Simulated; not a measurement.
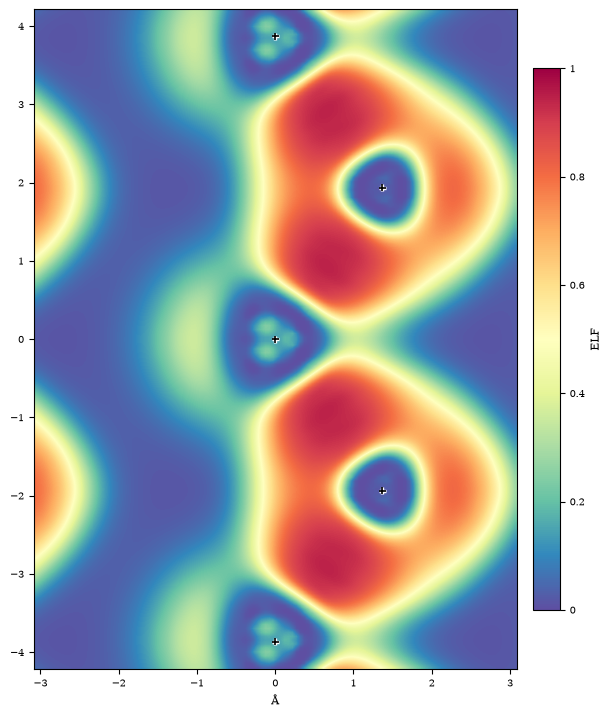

The ELF on a plane through atoms (crosses mark nuclei in the plane).

The calculation used DFT PBEsol, scalar-relativistic, plane waves, PAW.

Candidates:
A. AlP, a = 5.47 Å, b = 5.47 Å, c = 5.47 Å, α = 90.00°, β = 90.00°, γ = 90.00°. Space group F-43m.
B. ScPt, a = 3.26 Å, b = 3.26 Å, c = 3.26 Å, α = 90.00°, β = 90.00°, γ = 90.00°. Space group Pm-3m; computed without spin polarisation.

### Which system is this?

Candidate A: AlP on the (101) plane of the conventional cell, which holds Al and P. Al–P (2.37 Å): the ELF peaks at about 0.95 between the atoms; a shared electron pair.

Run times: of two timed runs behind this (PBEsol cell relaxation), the shorter took 6.4 s of wall time and the longer 8.5 s, on one thread of Arm Neoverse V1 or Arm Neoverse V2. Shared hosts; development build.
